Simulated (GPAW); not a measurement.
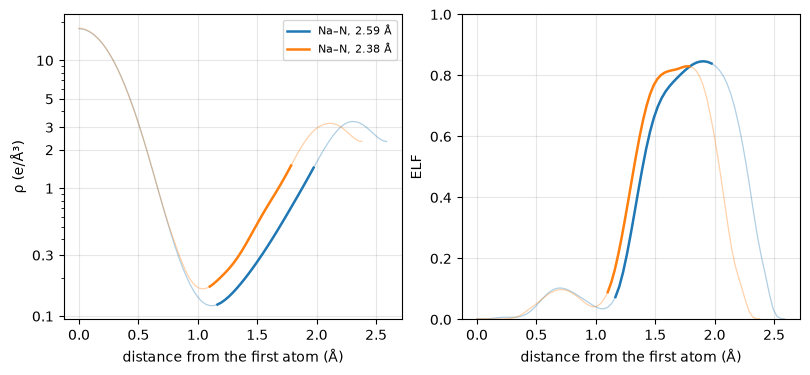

Figure 1: Na$_{3}$N. Valence electron density and electron localisation function along straight lines between neighbouring atoms. Thin, pale parts lie inside the atomic spheres.

Space group P6/mmm; a structure from a database of computed crystals, not necessarily the ambient phase.

Computed with GPAW, GPAW Kohn-Sham DFT of a periodic cell, RPBE, GPAW PAW data sets (gpaw-data 1.2.1).

The density is the valence pseudo-density of a PAW calculation; it isn't the true density close to the nuclei.

### What kind of bonding do the profiles show?

Na–N (2.59 Å): ρ at the midpoint is about 0.15 e/Å³; the ELF peaks at about 0.85 in the valence shell of N, 0.7 Å from its nucleus, and is about 0.30 at the midpoint (a largely ionic contact).
Na–N (2.38 Å): ρ is about 0.2 e/Å³ halfway; the ELF is about 0.20 at the midpoint (an ionic contact with no shared pair).

Time and hardware: the RPBE single point behind this (4 atoms in its input) took 63 s on one thread of Arm Neoverse V1. The host was shared with other jobs, which can slow a run.
